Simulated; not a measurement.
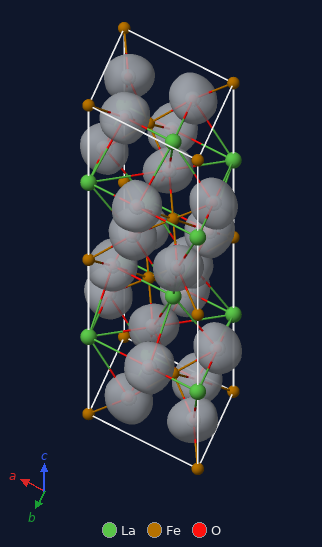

Figure. LaFeO3. Isosurface of the electron localisation function at 0.6 (grey), seen at an oblique angle. Only the valence region is drawn (cores and ρ < 0.01 e/Å³ removed). Sticks mark near contacts.

Space group R-3c; spin-polarised.

Level of theory: DFT PBE, scalar-relativistic, plane waves, PAW.

Core electrons are frozen (PAW), and the valence fields are smoothed inside the atomic spheres.

Question: Identify the bonds, lone pairs and shells in this picture.

Answer: At this value the surface marks out 18 regions wrapped around O (the valence shell of each), counted in one cell of 30 atoms. Regions shared between cells count once. Along the contacts the grid gives the following. Fe–O (1.97 Å): the ELF peaks at about 0.80 in the valence shell of O, 0.6 Å from its nucleus, and is about 0.20 at the midpoint; no shared electron pair shows on this line. La–O (2.46 Å): the ELF is about 0.25 at the midpoint; no shared electron pair shows on this line.

The PBE cell relaxation behind this (10 atoms in its input) took 1.7 min of wall time on 8 threads of Arm Neoverse V2, with a peak memory of 1.3 GiB. Command: `dft run input.yaml --threads 8 --pin off --max-ram 14336MiB --backend cpu --events-out ev --progress --plain --runs-dir out`. The host was shared, and the program was a development build.
